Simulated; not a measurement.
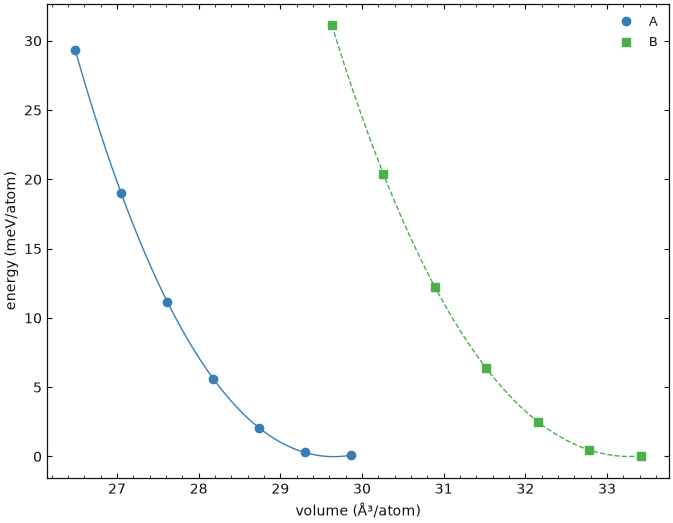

The figure compares two calculations of the energy against volume, each curve from its own zero. The first is for TlCl, space group Pm-3m (No. 221).

The cell holds 2 atoms.

Computed with an electronic-structure code: plane-wave DFT, no spin polarisation; energies at scaled volumes of the given cell, shape and fractions fixed, counted from the fit's minimum, third-order Birch-Murnaghan fit. Level: PBE.

- k mesh: 7×7×7
- occupations: Fermi–Dirac
- smearing width: 0.05 eV
- potentials: built-in PAW
- wave cutoff: 420 eV
- density cutoff: 1680 eV

In the second, Cl is replaced by Br on all its sites, which gives TlBr in the same structure.

Which of A and B is the second calculation, and what did the change do?

Answer. B. The equilibrium volume rises from 29.66 to 33.28 Å³/atom (+12 %) and the bulk modulus falls from 22.1 to 19.6 GPa (−11 %).

For TlCl, limits of the calculation: spin-orbit coupling left out, heavy elements.

For TlBr, limits of the calculation: the fit and the printed pressures may not fully agree, or the minimum may lie near the end of the range; spin-orbit coupling left out, heavy elements.

V0 and the bulk modulus come from third-order Birch–Murnaghan fits.

Time and hardware: of two timed runs behind this (PBE equation of state; inputs of 2 atoms), the shorter needed 8.3 s of wall time and the longer 8.5 s, on one thread of Intel Xeon at 2.3 GHz. The hosts were shared with other jobs. The program was a development build.
